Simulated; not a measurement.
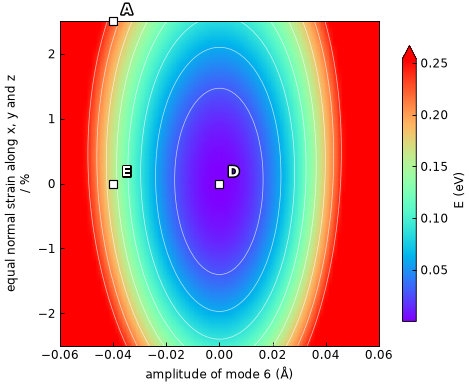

C (P6/mmm, No. 191; 2 atoms in the cell). The energy is mapped over a normal mode and a strain (zone-centre modes of the 2-atom cell of this scan) (x along [1 0 0], y along [1 2 0], z along [0 0 1] of the conventional cell). The first coordinate is: amplitude of mode 6 (1567 cm⁻¹), largest displacement in the unstrained cell; the second: equal normal strain along x, y and z. Nothing is relaxed (the pattern is fixed in fractional coordinates). Grid: 7 × 7 points. Points are written as (first, second). All energies are given in eV per cell relative to the lowest grid point. Level of theory: DFT PBE+D3(BJ), scalar-relativistic, plane waves, PAW. Settings: cutoff 520 eV, k-mesh 21×21×12 in the order of the run's cell vectors, gaussian smearing 0.15 eV, no spin polarisation.

In the figure: a smooth colour map with a few white contour lines, one colour for all values above the top of the scale, lettered points. Between grid points the surface is interpolated.

Q: Is E the lowest point of the computed grid?

A: No. E lies 0.161 eV above the lowest grid point, which is at (0.00 Å, 0.00 %).

Q: What kind of point is each of D, E: minimum, saddle, maximum or slope?

A: D: minimum; E: on a slope. (In these two coordinates alone; a stationary point may lie a little off the grid point.)

PAW datasets: the set soft_1.

The run behind this (2 atoms in its input) took 17 min of wall time on one thread of Arm Neoverse N1. Command: `dft run input.yaml --threads 1 --pin off --max-ram 2048MiB --backend cpu --events-out ev --progress --plain --runs-dir out`. The host was shared, so the time is rough. The program was a development build.
